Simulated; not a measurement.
# Geometry relaxation, with input and output: Al4CrGa3N8 (charge −1) (part 1 of 2)

- system: Al4CrGa3N8 (defect cell, 16 atoms in the cell, total charge −1)
- method: DFT PBE, scalar-relativistic, plane waves, PAW, spin-polarised

The structure derives from a Materials Project entry. It belongs to a series of runs on one base structure; here: Cr on a Ga site (a), charge -1, atoms relaxed at the host's cell. Figures and captions count atoms from 1; the log counts them from 0 in places.

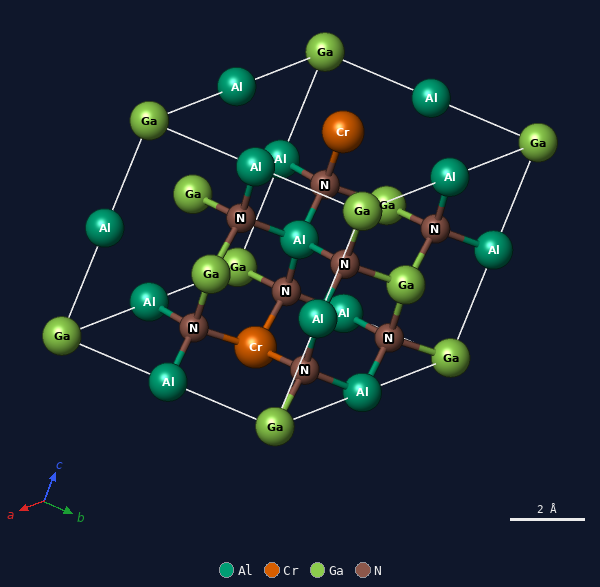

The starting structure (ball-and-stick view of the cell of the calculation, seen at an oblique angle).

### Input
```yaml
crystal:
  lattice:
    - [3.1682734759, 3.1682734759, -4.4631407588]
    - [-3.1682734759, 3.1682734759, 4.4631407588]
    - [3.1682734759, -3.1682734759, 4.4631407588]
  atoms:
    - { symbol: Al, position: [0.5037697604, 0.5018848802, 0.5018848802] }
    - { symbol: Al, position: [0.4962302396, -0.0018848802, -0.0018848802] }
    - { symbol: Al, position: [0.0, -0.0018848802, 0.5018848802] }
    - { symbol: Al, position: [0.0, 0.5018848802, -0.0018848802] }
    - { symbol: Cr, position: [0.5, 0.5, 0.0], spin: 3.0 }
    - { symbol: Ga, position: [0.5, 0.0, 0.5] }
    - { symbol: Ga, position: [0.0, 0.0021108388, 0.0021108388] }
    - { symbol: Ga, position: [0.0, 0.4978891612, 0.4978891612] }
    - { symbol: "N", position: [0.2533597008, 0.3670639789, 0.6204236796] }
    - { symbol: "N", position: [0.2488337016, 0.8708060927, 0.1196397943] }
    - { symbol: "N", position: [0.7511662984, 0.8708060927, 0.6219723911] }
    - { symbol: "N", position: [0.7466402992, 0.3670639789, 0.1137042781] }
    - { symbol: "N", position: [0.2533597008, 0.3862957219, 0.1329360211] }
    - { symbol: "N", position: [0.2488337016, 0.8780276089, 0.6291939073] }
    - { symbol: "N", position: [0.7466402992, 0.8795763204, 0.1329360211] }
    - { symbol: "N", position: [0.7511662984, 0.3803602057, 0.6291939073] }
  host:
    lattice:
      - [3.1682734759, 0.0, 0.0]
      - [0.0, 3.1682734759, 0.0]
      - [0.0, 0.0, 4.4631407588]
    atoms:
      - { symbol: Al, position: [0.5, 0.5, 0.5] }
      - { symbol: Ga, position: [0.0, 0.0, 0.0] }
      - { symbol: "N", position: [0.5, 0.0, 0.7382749162] }
      - { symbol: "N", position: [0.0, 0.5, 0.2617250838] }
total_charge: -1
basis:
  ecutwfc: 420
  xc_grid: 2
kpoints:
  mp_grid: { grid: [5, 5, 5], shift: [0.0, 0.0, 0.0] }
hamiltonian:
  xc: pbe
scf:
  occupations: { method: gaussian, width: 0.01 }
output:
  forces: true
  stress: false
  eigenvalues: true
  populations: true
  charged_corrections:
    defect_position: [0.5, 0.5, 0.0]
    epsilon: [[9.6244, 0.0, 0.0], [0.0, 9.6244, 0.0], [0.0, 0.0, 9.6691]]
  write_density: true
  write_potential: true
  elf: true
  volumetric_format: npy
magnetization:
  spin_polarized: true
relax:
  adjacent_minimum: "off"
  f_tol: 0.025
  max_steps: 45
```

Run on 4 threads of Intel Xeon (Granite Rapids), 16 GiB of memory available, shared host.

Command:
```bash
dft run input.yaml --threads 4 --pin off --max-ram 8192MiB --backend cpu --events-out ev --progress --plain --runs-dir out
```

### Log
```
Engine: dft, x86_64-unknown-linux-gnu
Pseudopotentials: kind: paw
Pseudopotential: Al, paw, valence charge 3, recommended cutoff 420 eV (normal), Al.paw
Pseudopotential: Cr, paw, valence charge 14, recommended cutoff 420 eV (normal), Cr.paw
Pseudopotential: Ga, paw, valence charge 13, recommended cutoff 420 eV (normal), Ga.paw
Pseudopotential: N, paw, valence charge 5, recommended cutoff 420 eV (normal), N.paw
Functional definition: PBE
  parameter kappa = 0.804
  parameter beta = 0.06672455060314922
  exchange = pbe_x(kappa = kappa, mu = beta*pi^2/3)
  correlation = pbe_c(beta = beta)
Crystal: 16 atoms, lattice volume = 179.203 Å³
Basis set: ecut = 420 eV, 3495 PW (Γ), exchange–correlation on 90×90×90 points (8 copies of the dense FFT grid, shifted against one another)
Bands: 71, of which v1, the nominal top of the filled ones, is band 53 counted from 1 (52 counted from 0)
Symmetry: 8 space group operations
Space group: I-4m2 (ITA 119), of the structure as read, at distance tolerance 5.6e-5 Å
Magnetic group: BNS 119.315 (UNI 975), of the structure as read, at distance tolerance 5.6e-5 Å
k-points: 18 of 125 (time reversal used)
Non-local potential: Al, projectors of the file, l = 0: 2, l = 1: 2, l = 2: 1
Non-local potential: Cr, projectors of the file, l = 0: 3, l = 1: 2, l = 2: 3, l = 3: 1
Non-local potential: Ga, projectors of the file, l = 0: 2, l = 1: 2, l = 2: 3, l = 3: 1
Non-local potential: N, projectors of the file, l = 0: 2, l = 1: 2, l = 2: 1
PAW form: soft (Blöchl's): semilocal exchange-correlation on the pseudo side does not see the compensation charge
PAW one-centre angular grid: Al, 110 points (default); XC on 64 Gauss nodes
PAW one-centre angular grid: Cr, 590 points (default); XC on 64 Gauss nodes
PAW one-centre angular grid: Ga, 590 points (default); XC on 64 Gauss nodes
PAW one-centre angular grid: N, 110 points (default); XC on 64 Gauss nodes
Initial density: superposition of atomic densities (chi_scale 0.1, normalization cell, long waves kept (reshape's long-wave potential 0.04 eV rms))
Starting moments: Σ|m| = 3 μB on 1 of 16 sites
Initial wavefunctions: pseudopotential atomic-orbital guess
Functional: x = pbe(κ = 0.804, μ = 0.2195149727645171), c = pbe(β = 0.06672455060314922)
SCF iter   1: F=—  HF=-19956.801337 eV  |F-HF|=—  |Δ(HF+E_count)|=         —  Δρ=5.52e-2 (↑5.19e-2 ↓5.52e-2)  dr2=2.32e1  dr2_m=3.26e-1  M=3.857 μB ∫|m|=3.894 μB  β_m=0.30  ethr=3.10e-3  ⟨swp⟩=6.2  Hψ=10060  notcnv=0  defer=75
Mixer restart at iter 1: flushing history
preconditioner: auto → Kerker (q_TF=auto, 2.500 Å⁻¹)  [metal: Δε(μ)=0.004 eV  Ē_g=14.409 eV  σ=0.010 eV  W_gap=0.21  n_scr=58 (ndim 8)  ℏωp=27.5 eV  f_vac=0.000  D(μ)=14.15/eV (n_scr^D=168)]
spin=Collinear: Kerker preconditioning applied to the charge; magnetization (m = ρ↑ − ρ↓) channel mixes plain (no charge-response kernel on spin).
SCF iter   2: F=—  HF=-19952.658972 eV  |F-HF|=—  |Δ(HF+E_count)|=    4.14e0  Δρ=3.33e-2 (↑3.22e-2 ↓3.33e-2)  dr2=7.93e0  dr2_m=2.57e-1  M=3.984 μB ∫|m|=4.034 μB  β_m=0.49  ethr=3.10e-3  ⟨swp⟩=2.2  Hψ=4656  notcnv=0  defer=398
preconditioner: auto → Resta (q_TF=auto, 2.500 Å⁻¹)  ε∞=4.7  [insulator: Δε(μ)=0.024 eV  Ē_g=14.340 eV  σ=0.010 eV  W_gap=0.53  n_scr=58 (ndim 8)  ℏωp=27.5 eV  f_vac=0.000  D(μ)=5.22/eV (n_scr^D=26)  ε∞_Penn≈4.7]
spin=Collinear: Resta preconditioning applied to the charge; magnetization (m = ρ↑ − ρ↓) channel mixes plain (no charge-response kernel on spin).
SCF iter   3: F=—  HF=-19950.802606 eV  |F-HF|=—  |Δ(HF+E_count)|=    1.86e0  Δρ=1.19e-2 (↑1.10e-2 ↓1.19e-2)  dr2=6.01e-1  dr2_m=1.03e-2  M=3.984 μB ∫|m|=4.093 μB  β_m=0.61  ethr=3.10e-3  ⟨swp⟩=2.1  Hψ=3943  notcnv=0  defer=402
SCF iter   4: F=—  HF=-19950.743323 eV  |F-HF|=—  |Δ(HF+E_count)|=   5.93e-2  Δρ=5.82e-3 (↑5.82e-3 ↓3.51e-3)  dr2=1.33e-1  dr2_m=7.83e-3  M=3.984 μB ∫|m|=4.122 μB  β_m=0.59  ethr=5.67e-4  ⟨swp⟩=2.2  Hψ=4890  notcnv=0  defer=397
SCF iter   5: F=—  HF=-19950.736258 eV  |F-HF|=—  |Δ(HF+E_count)|=         —  Δρ=1.27e-3 (↑1.27e-3 ↓9.99e-4)  dr2=6.32e-3  dr2_m=6.24e-4  M=3.984 μB ∫|m|=4.140 μB  β_m=0.59  ethr=1.26e-4  ⟨swp⟩=2.7  Hψ=4944  notcnv=0  defer=408
Mixer restart at iter 5: flushing history
SCF iter   6: F=—  HF=-19950.738606 eV  |F-HF|=—  |Δ(HF+E_count)|=   2.35e-3  Δρ=5.81e-4 (↑5.67e-4 ↓5.81e-4)  dr2=2.12e-3  dr2_m=6.87e-5  M=3.984 μB ∫|m|=4.143 μB  β_m=0.78  ethr=5.97e-6  ⟨swp⟩=2.2  Hψ=4678  notcnv=0  defer=408
SCF iter   7: F=—  HF=-19950.739957 eV  |F-HF|=—  |Δ(HF+E_count)|=   1.35e-3  Δρ=7.36e-4 (↑7.36e-4 ↓2.59e-4)  dr2=1.52e-3  dr2_m=1.54e-4  M=3.984 μB ∫|m|=4.146 μB  β_m=0.65  ethr=2.00e-6  ⟨swp⟩=2.0  Hψ=4668  notcnv=0  defer=408
SCF iter   8: F=—  HF=-19950.739982 eV  |F-HF|=—  |Δ(HF+E_count)|=   2.54e-5  Δρ=9.14e-5 (↑9.14e-5 ↓6.41e-5)  dr2=2.56e-5  dr2_m=3.60e-6  M=3.984 μB ∫|m|=4.148 μB  β_m=0.78  ethr=1.43e-6  ⟨swp⟩=2.1  Hψ=4705  notcnv=0  defer=408
SCF iter   9: F=—  HF=-19950.739989 eV  |F-HF|=—  |Δ(HF+E_count)|=   7.29e-6  Δρ=3.66e-5 (↑3.57e-5 ↓3.66e-5)  dr2=8.30e-6  dr2_m=7.55e-8  M=3.984 μB ∫|m|=4.148 μB  β_m=0.68  ethr=2.41e-8  ⟨swp⟩=2.0  Hψ=4515  notcnv=0  defer=408
SCF iter  10: F=-19950.739983 eV  HF=-19950.739988 eV  |F-HF|=4.90e-6  |Δ(HF+E_count)|=   1.52e-6  Δρ=4.08e-5 (↑4.08e-5 ↓1.32e-5)  dr2=5.88e-6  dr2_m=4.07e-7  M=3.984 μB ∫|m|=4.148 μB  ethr=7.83e-9  ⟨swp⟩=16.2  Hψ=20571  notcnv=0
SCF 1 converged in 10 iterations: F = -19950.739983 eV  dr2 = 5.88e-6
  greatest PAW one-centre occupation: 1.000 electrons in one spin orbital (limit 2), on the Cr atom at site 4 (counted from 0), in its partial waves of l = 0
relax step   1: F+E_penalty+E_count = -19950.73998304 eV  Δ(F+E_penalty+E_count) = +0.000e0 eV  max|allowed force component| = 7.860e-1 eV/Å  Δτ_max = 0.0000 Å  (10 SCF iters, dr2 threshold 1.56e-5 eV, accepted)
Initial density: handed on by an earlier stage of this run
Starting moments: Σ|m| = 3 μB on 1 of 16 sites; this step starts from the density that it was given
Initial wavefunctions: those handed on with the density
iter 1 solved again at ethr=1.22e-5 eV; its pass at ethr=3.10e-3 eV (dr2=1.29e-2 eV) is discarded
SCF iter   1: F=—  HF=-19950.842449 eV  |F-HF|=—  |Δ(HF+E_count)|=         —  Δρ=2.72e-3 (↑2.72e-3 ↓1.68e-3)  dr2=1.35e-2  dr2_m=4.76e-3  M=3.984 μB ∫|m|=4.153 μB  β_m=0.65  ethr=1.22e-5  ⟨swp⟩=2.2  Hψ=6747  notcnv=0  defer=408
preconditioner: auto → Resta (q_TF=auto, 2.500 Å⁻¹)  ε∞=4.7  [insulator: Δε(μ)=0.020 eV  Ē_g=14.357 eV  σ=0.010 eV  W_gap=0.62  n_scr=58 (ndim 8)  ℏωp=27.5 eV  f_vac=0.000  D(μ)=3.51/eV (n_scr^D=14)  ε∞_Penn≈4.7]
spin=Collinear: Resta preconditioning applied to the charge; magnetization (m = ρ↑ − ρ↓) channel mixes plain (no charge-response kernel on spin).
SCF iter   2: F=—  HF=-19950.837532 eV  |F-HF|=—  |Δ(HF+E_count)|=   4.92e-3  Δρ=6.58e-4 (↑6.58e-4 ↓6.49e-4)  dr2=2.30e-3  dr2_m=5.59e-5  M=3.984 μB ∫|m|=4.153 μB  β_m=0.46  ethr=1.22e-5  ⟨swp⟩=2.9  Hψ=4812  notcnv=0  defer=408
SCF iter   3: F=—  HF=-19950.838361 eV  |F-HF|=—  |Δ(HF+E_count)|=   8.28e-4  Δρ=4.29e-4 (↑3.01e-4 ↓4.29e-4)  dr2=5.71e-4  dr2_m=8.97e-5  M=3.984 μB ∫|m|=4.154 μB  β_m=0.66  ethr=2.17e-6  ⟨swp⟩=2.0  Hψ=4667  notcnv=0  defer=408
SCF iter   4: F=—  HF=-19950.839401 eV  |F-HF|=—  |Δ(HF+E_count)|=   1.04e-3  Δρ=1.33e-4 (↑1.22e-4 ↓1.33e-4)  dr2=2.33e-4  dr2_m=1.47e-6  M=3.984 μB ∫|m|=4.154 μB  β_m=0.83  ethr=5.39e-7  ⟨swp⟩=2.0  Hψ=4663  notcnv=0  defer=408
SCF iter   5: F=—  HF=-19950.839614 eV  |F-HF|=—  |Δ(HF+E_count)|=   2.13e-4  Δρ=6.78e-5 (↑6.78e-5 ↓6.04e-5)  dr2=1.94e-5  dr2_m=1.25e-6  M=3.984 μB ∫|m|=4.155 μB  β_m=0.75  ethr=2.20e-7  ⟨swp⟩=2.1  Hψ=4677  notcnv=0  defer=408
SCF iter   6: F=—  HF=-19950.839589 eV  |F-HF|=—  |Δ(HF+E_count)|=   2.55e-5  Δρ=6.55e-5 (↑6.55e-5 ↓2.53e-5)  dr2=6.79e-6  dr2_m=1.61e-6  M=3.984 μB ∫|m|=4.155 μB  β_m=0.76  ethr=1.83e-8  ⟨swp⟩=2.0  Hψ=4495  notcnv=0  defer=408
SCF iter   7: F=-19950.839590 eV  HF=-19950.839604 eV  |F-HF|=1.41e-5  |Δ(HF+E_count)|=   1.57e-5  Δρ=6.30e-5 (↑6.30e-5 ↓2.00e-5)  dr2=1.54e-5  dr2_m=8.26e-7  M=3.984 μB ∫|m|=4.155 μB  ethr=6.41e-9  ⟨swp⟩=14.8  Hψ=19283  notcnv=0
SCF 2 converged in 7 iterations: F = -19950.839590 eV  dr2 = 1.54e-5
relax step   2: F+E_penalty+E_count = -19950.83959015 eV  Δ(F+E_penalty+E_count) = -9.961e-2 eV  max|allowed force component| = 4.145e-1 eV/Å  Δτ_max = 0.0228 Å  (7 SCF iters, dr2 threshold 3.86e-5 eV, accepted)
SCF iter   1: F=—  HF=-19950.882515 eV  |F-HF|=—  |Δ(HF+E_count)|=         —  Δρ=2.85e-3 (↑2.85e-3 ↓1.86e-3)  dr2=1.68e-2  dr2_m=5.16e-3  M=3.988 μB ∫|m|=4.165 μB  β_m=0.65  ethr=1.70e-4  ⟨swp⟩=3.1  Hψ=5368  notcnv=0  defer=402
preconditioner: auto → Resta (q_TF=auto, 2.500 Å⁻¹)  ε∞=4.7  [insulator: Δε(μ)=0.027 eV  Ē_g=14.351 eV  σ=0.010 eV  W_gap=0.65  n_scr=58 (ndim 8)  ℏωp=27.5 eV  f_vac=0.000  D(μ)=3.70/eV (n_scr^D=14)  ε∞_Penn≈4.7]
spin=Collinear: Resta preconditioning applied to the charge; magnetization (m = ρ↑ − ρ↓) channel mixes plain (no charge-response kernel on spin).
SCF iter   2: F=—  HF=-19950.876500 eV  |F-HF|=—  |Δ(HF+E_count)|=   6.02e-3  Δρ=7.23e-4 (↑7.23e-4 ↓6.89e-4)  dr2=2.80e-3  dr2_m=6.38e-5  M=3.984 μB ∫|m|=4.162 μB  β_m=0.46  ethr=1.58e-5  ⟨swp⟩=2.8  Hψ=5208  notcnv=0  defer=405
SCF iter   3: F=—  HF=-19950.877376 eV  |F-HF|=—  |Δ(HF+E_count)|=   8.76e-4  Δρ=4.45e-4 (↑3.13e-4 ↓4.45e-4)  dr2=7.59e-4  dr2_m=7.70e-5  M=3.984 μB ∫|m|=4.162 μB  β_m=0.65  ethr=2.64e-6  ⟨swp⟩=2.0  Hψ=4671  notcnv=0  defer=405
SCF iter   4: F=—  HF=-19950.878496 eV  |F-HF|=—  |Δ(HF+E_count)|=   1.12e-3  Δρ=1.56e-4 (↑1.28e-4 ↓1.56e-4)  dr2=2.84e-4  dr2_m=2.60e-6  M=3.984 μB ∫|m|=4.163 μB  β_m=0.83  ethr=7.17e-7  ⟨swp⟩=2.0  Hψ=4667  notcnv=0  defer=405
SCF iter   5: F=—  HF=-19950.878730 eV  |F-HF|=—  |Δ(HF+E_count)|=   2.34e-4  Δρ=6.90e-5 (↑6.90e-5 ↓6.61e-5)  dr2=2.60e-5  dr2_m=8.88e-7  M=3.984 μB ∫|m|=4.163 μB  β_m=0.75  ethr=2.68e-7  ⟨swp⟩=2.1  Hψ=4681  notcnv=0  defer=405
SCF iter   6: F=—  HF=-19950.878698 eV  |F-HF|=—  |Δ(HF+E_count)|=   3.22e-5  Δρ=7.08e-5 (↑7.08e-5 ↓2.83e-5)  dr2=9.06e-6  dr2_m=1.64e-6  M=3.984 μB ∫|m|=4.163 μB  β_m=0.75  ethr=2.45e-8  ⟨swp⟩=2.0  Hψ=4464  notcnv=0  defer=405
SCF iter   7: F=—  HF=-19950.878713 eV  |F-HF|=—  |Δ(HF+E_count)|=   1.56e-5  Δρ=2.85e-5 (↑2.85e-5 ↓9.43e-6)  dr2=1.75e-6  dr2_m=2.61e-7  M=3.984 μB ∫|m|=4.163 μB  β_m=0.85  ethr=8.55e-9  ⟨swp⟩=2.0  Hψ=4467  notcnv=0  defer=405
SCF iter   8: F=-19950.878715 eV  HF=-19950.878716 eV  |F-HF|=4.31e-7  |Δ(HF+E_count)|=   2.59e-6  Δρ=9.74e-6 (↑9.74e-6 ↓6.57e-6)  dr2=5.11e-7  dr2_m=1.22e-8  M=3.984 μB ∫|m|=4.163 μB  ethr=1.65e-9  ⟨swp⟩=15.2  Hψ=19122  notcnv=0
SCF 3 converged in 8 iterations: F = -19950.878715 eV  dr2 = 5.11e-7
relax step   3: F+E_penalty+E_count = -19950.87871548 eV  Δ(F+E_penalty+E_count) = -3.913e-2 eV  max|allowed force component| = 1.580e-2 eV/Å  Δτ_max = 0.0272 Å  (8 SCF iters, dr2 threshold 1.07e-5 eV, accepted)
iter 1 solved again at ethr=1.64e-10 eV; its pass at ethr=3.10e-3 eV (dr2=1.74e-7 eV) is discarded
SCF iter   1: F=—  HF=-19950.878716 eV  |F-HF|=—  |Δ(HF+E_count)|=         —  Δρ=5.64e-6 (↑5.25e-6 ↓5.64e-6)  dr2=1.73e-7  dr2_m=1.41e-9  M=3.984 μB ∫|m|=4.163 μB  β_m=0.65  ethr=1.64e-10  ⟨swp⟩=1.0  Hψ=6192  notcnv=0
preconditioner: auto → Resta (q_TF=auto, 2.500 Å⁻¹)  ε∞=4.7  [insulator: Δε(μ)=0.024 eV  Ē_g=14.354 eV  σ=0.010 eV  W_gap=0.62  n_scr=58 (ndim 8)  ℏωp=27.5 eV  f_vac=0.000  D(μ)=3.46/eV (n_scr^D=14)  ε∞_Penn≈4.7]
spin=Collinear: Resta preconditioning applied to the charge; magnetization (m = ρ↑ − ρ↓) channel mixes plain (no charge-response kernel on spin).
SCF iter   2: F=—  HF=-19950.878716 eV  |F-HF|=—  |Δ(HF+E_count)|=   5.20e-9  Δρ=2.42e-6 (↑2.42e-6 ↓1.84e-6)  dr2=4.16e-8  dr2_m=6.51e-10  M=3.984 μB ∫|m|=4.163 μB  β_m=0.43  ethr=1.63e-10  ⟨swp⟩=2.0  Hψ=4251  notcnv=0
SCF iter   3: F=—  HF=-19950.878716 eV  |F-HF|=—  |Δ(HF+E_count)|=   3.83e-9  Δρ=1.45e-6 (↑1.45e-6 ↓1.16e-6)  dr2=1.69e-8  dr2_m=3.20e-10  M=3.984 μB ∫|m|=4.163 μB  β_m=0.72  ethr=3.93e-11  ⟨swp⟩=2.2  Hψ=4357  notcnv=0
SCF iter   4: F=-19950.878716 eV  HF=-19950.878716 eV  |F-HF|=9.91e-9  |Δ(HF+E_count)|=   2.22e-8  Δρ=1.06e-6 (↑1.06e-6 ↓8.14e-7)  dr2=1.01e-8  dr2_m=5.63e-11  M=3.984 μB ∫|m|=4.163 μB  ethr=1.59e-11  ⟨swp⟩=4.5  Hψ=12488  notcnv=0
SCF 4 converged in 4 iterations: F = -19950.878716 eV  dr2 = 1.01e-8
relax step   4: F+E_penalty+E_count = -19950.87871582 eV  Δ(F+E_penalty+E_count) = -3.395e-7 eV  max|allowed force component| = 1.578e-2 eV/Å  Δτ_max = 0.0000 Å  (4 SCF iters, accepted)
```

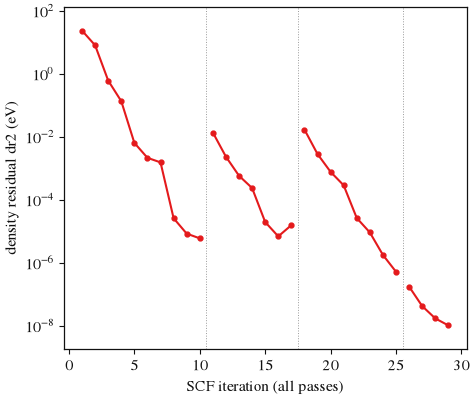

Convergence of the self-consistent field: density residual dr2 against the SCF iteration. The dotted lines part the SCF passes of the relaxation: geometry steps, rejected trials and re-solves on a re-selected basis. The passes take 10, 7, 8 and 4 iterations.

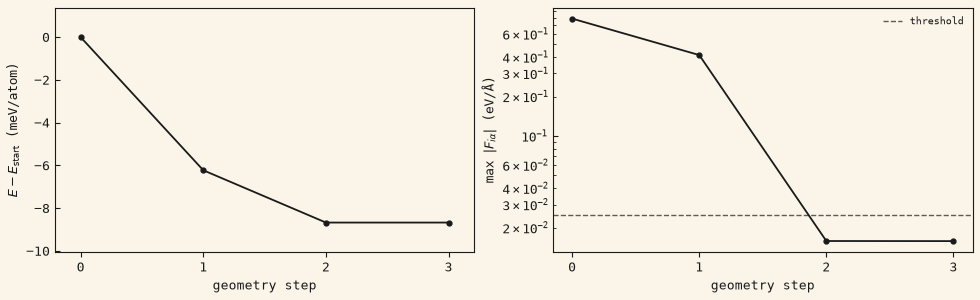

Progress of the relaxation, step by step (the first geometry is step 0 here and step 1 in the log).

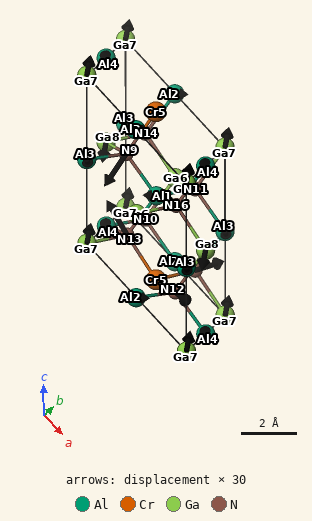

The starting structure with the displacements as black arrows, magnified 30 times (ball-and-stick view of the cell of the calculation, seen slightly off an axis). After 3 geometry steps the energy has fallen by 8.7 meV per atom. The largest force component goes from 0.79 to 0.016 eV/Å. The largest moves, 0.050 Å, are those of N9, N12, N13 and N15. Largest moves by element: N 0.050 Å, Ga 0.030 Å, Al 0.017 Å. Cr stays in place. The lattice vectors keep their values. Among the contacts that change: Cr5–N12 1.962 → 2.012 Å, Ga7–N13 1.985 → 1.956 Å, Al1–N13 1.908 → 1.880 Å, Ga7–N10 1.965 → 1.981 Å. (Atoms are counted from 1 in the order of the input.)

```
SCF converged after 4 iterations
Magnetization: 3.9840 μB (54.9920 up, 51.0080 down)
Absolute magnetization: 4.1654 μB (∫|ρ↑−ρ↓|, with the PAW one-centre terms)
Spin contamination: 0.0460 ħ² per cell (⟨S²⟩ above its minimum at these occupations)
Per-site moments (μB) at R_I (Å): [(0.007156765295814537, 0.775449933908298), (0.007156765295814386, 0.775449933908298), (0.007156765295814293, 0.7754499339082981), (0.007156765295814396, 0.7754499339082981), (2.658148039229835, 0.8300220148296307), (0.002348239361822429, 0.8112191701982141), (0.011295400624975107, 0.8067999240444139), (0.01129540062497491, 0.8067999240444139), (0.00015172468406861973, 0.775449933908298), (0.0070324698224468315, 0.7907291572639229), (0.007032469822446983, 0.7907291572639229), (0.0001517246840689913, 0.775449933908298), (0.00015172468406881887, 0.7754499339082981), (0.007032469822447077, 0.7907291572639237), (0.0001517246840686775, 0.7754499339082981), (0.007032469822447024, 0.7907291572639233)]
Free energy (F): -19950.878716 eV
Harris-Foulkes:  -19950.878716 eV  (|F-HF|=9.91e-9)
Internal energy: -19950.878543 eV  (E = F + TS)
E sigma→0 (E₀):  -19950.878629 eV
Entropy (-TS):   -0.000173 eV (-0.011 meV/atom)
Fermi energy:    11.092266 eV
--- Per-component energies (eV) ---
  E_band       = -233.881760
  E_kinetic    = 1860.860028
  E_local      = -9798.260048  (includes V_loc(G=0)·N_el)
  E_nonlocal   = 1777.272243
  E_hartree    = 4346.096969
  E_xc         = -999.738159
  E_vxc        = -1096.803740  (∫ρ·V_xc dr)
  E_paw        = -10068.195335  (= ΣΔE_a)
  E_vpaw       = -1669.141378  (= ΣTr[D̂ρ^β])
  E_aug_tail   = 0.001025  (compensation charges beyond the density's cutoff)
  E_ewald      = -7068.915266
  E_smearing   = -0.000173  (= −TS)
  E_closure    = -0.000000  (closes the sum)
  E_deformation_potential = -17.335148  (in the stress; not in F)
  Σ components = -19950.878716   (vs F -19950.878716, Δ=0.00e0)
```

Time and hardware: the PBE relaxation behind this (16 atoms in its input) took 41 s on 4 threads of Intel Xeon 6975P-C (Granite Rapids). The machine was shared, so the time is rough. The program was a development build.
